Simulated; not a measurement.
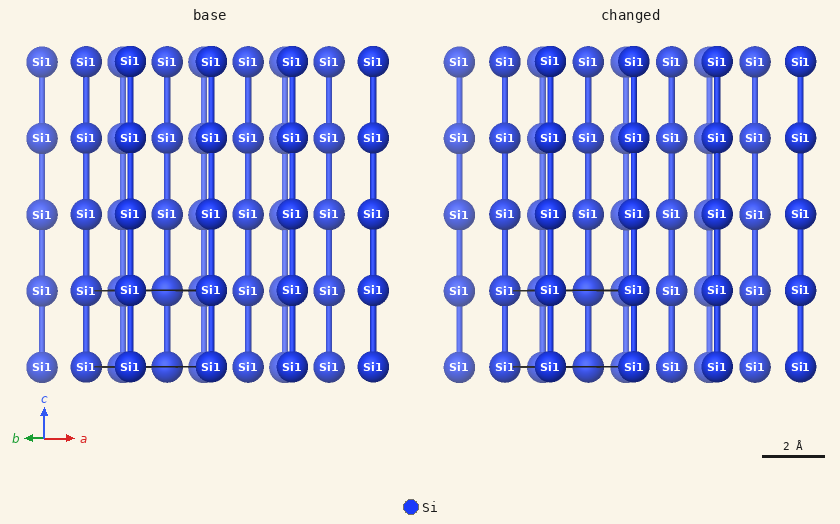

Left: a symmetric starting cell of Si. Right: the same structure after one change, at the same scale. Style: ball-and-stick. Shown: the cell of the calculation, repeated 3 × 2 × 4 with one cell outlined, from a free direction.

All numbers below come from DFT PBE, scalar-relativistic, plane waves, PAW. Settings: plane-wave cutoff 420 eV; k-point mesh 15 × 15 × 14; occupations gaussian; smearing width 0.1 eV; no spin polarisation.

### What distinguishes the right structure from the left one?

The cell is strained by 0.0 % along c and +3.0 % across it (volume +6.1 %), the atoms keeping their fractional coordinates. No relaxation follows. The starting cell wasn't computed here and needn't be at equilibrium, so the pressure needn't be due to the change alone.

### How do the computed properties respond?

The space group stays P6/mmm (No. 191). The pressure is −2.8 GPa (not all of it need come from the change, since the unchanged cell can be under pressure at this level too). The principal stresses (compression positive) are 0.1 GPa along c and −4.2 GPa across it. All forces vanish by symmetry.

The PBE single point behind this needed 0.8 s of wall time on one thread (processor not recorded). The command was `dft run input.yaml --threads 1 --pin off --max-ram 1331MiB --backend cpu --events-out ev --progress --plain --runs-dir out`. The program was a development build.
